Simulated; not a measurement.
Input

```
crystal:
  lattice:
    - [4.7462890199, 0.0, 0.0]
    - [-2.3731445099, 4.1104068649, 0.0]
    - [0.0, 0.0, 8.8431668454]
  atoms:
    - { symbol: Li, position: [0.66666667, 0.33333333, 0.37880431] }
    - { symbol: Li, position: [0.33333333, 0.66666667, 0.62119569] }
    - { symbol: Li, position: [0.0, 0.0, 0.5] }
    - { symbol: Li, position: [0.66666667, 0.33333333, 0.0465365] }
    - { symbol: Li, position: [0.33333333, 0.66666667, 0.9534635] }
    - { symbol: In, position: [0.0, 0.0, 0.83233572] }
    - { symbol: In, position: [0.0, 0.0, 0.16766428] }
    - { symbol: In, position: [0.66666667, 0.33333333, 0.70608768] }
    - { symbol: In, position: [0.33333333, 0.66666667, 0.29391232] }
basis:
  ecutwfc: 420
  fft_grid_basis: typed
kpoints:
  mp_grid: { grid: [9, 9, 4] }
hamiltonian:
  xc: lda
  pseudopotentials: { kind: paw }
scf:
  occupations: { method: gaussian, width: 0.05 }
output:
  forces: true
  stress: true
  eigenvalues: true
  bader: true
  write_density: true
  volumetric_format: npy
  elf: true
```

Launched as:

```sh
dft run input.yaml --threads 2 --pin off --max-ram 4096MiB --backend cpu --events-out ev --progress --plain --runs-dir out
```

The picture shows the conventional cell (a = 4.75 Å, b = 4.75 Å, c = 8.84 Å, α = 90.00°, β = 90.00°, γ = 120.00°).

Space group P-3m1; the calculation finds a residual pressure of about −3 GPa at this fixed cell. The cell comes from a database of computed structures, not from a measurement.

These are results of DFT LDA, scalar-relativistic, plane waves, PAW, not measurements.

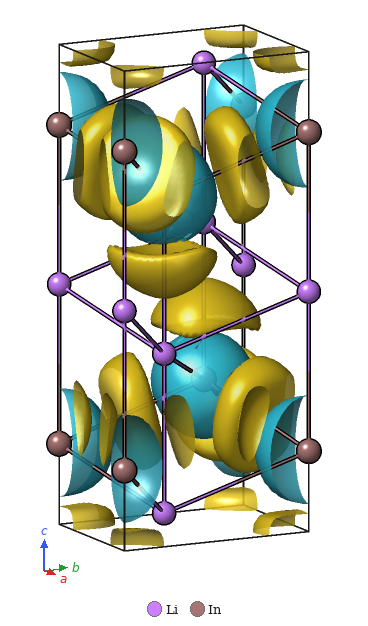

Li5In4. Density of the crystal less the sum of free-atom densities: yellow surfaces at +0.015 and cyan ones at −0.015 e/Å³, in the conventional cell seen slightly off an axis (the regions close to the nuclei are left out). Cores are masked to 0.8 Å (Li) and 0.9 Å (In).

In a PAW calculation such maps are meaningful between the atoms, not at the nuclei.

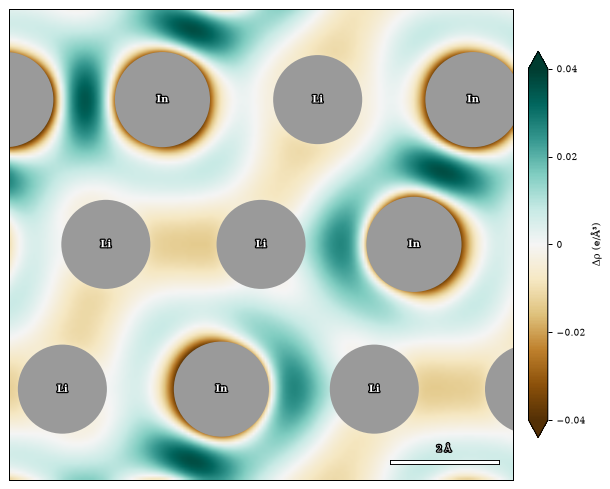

Second picture: a map on the (110) plane of the conventional cell, with grey discs over the atomic cores.

Where does charge go when the atoms form this crystal?

Answer. In–Li (2.84 Å): Δρ is +0.010 e/Å³ at the midpoint. Li–Li (2.86 Å): Δρ is −0.011 e/Å³ at the midpoint. In–In (2.96 Å): Δρ is +0.04 e/Å³ at the midpoint. Over the whole cell, outside the masked cores, the largest gain, 0.04 e/Å³, lies 1.4 Å from an indium nucleus, and the largest loss lies at the edge of the masked core of In. In all about 0.11 e an atom is rearranged against the free atoms. Bader charges: Li +0.82 and In −1.19 to −0.86 e. Among metals such charges hang on how the charge between the atoms is shared out.

Run time: 72 s on 2 threads of Arm Neoverse N1, on a shared host, peak memory 0.54 GiB.
